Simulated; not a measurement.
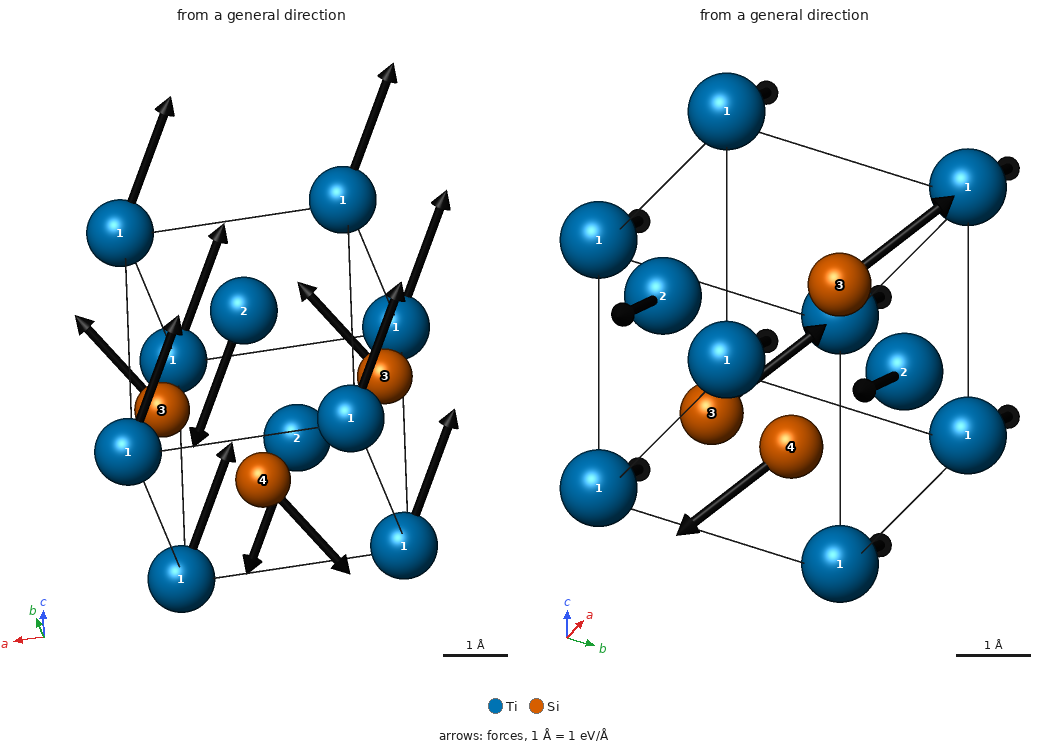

View from two general directions, drawn as a spheres-only model. The edges of the simulation cell are marked. The arrows are the computed forces on the atoms.

System: TiSi. Theory: DFT LDA, scalar-relativistic, plane waves, PAW. Numerical settings: 420 eV cutoff, the zone sampled with 10×10×8 points, Gaussian smearing of 0.15 eV, no spin polarisation.

### Has this structure been optimised to equilibrium?

No. The atoms still feel forces of up to about 1.8 eV/Å, far above a usual threshold of 0.01 to 0.03 eV/Å.

### What is the average force on each element?

Mean magnitudes: about Ti 1.8 eV/Å, Si 1.6 eV/Å.

The structure comes from a structure listed in the Materials Project. The cell was then strained or its atoms displaced on purpose. The program was used for an electronic-structure calculation on it.

Cost: the LDA single point behind this (4 atoms in its input) took 7.7 s (wall time) on one thread of AMD EPYC 9R45 (Zen 5), with a peak memory of 0.66 GiB. The host was shared with other jobs. The program was a development build.
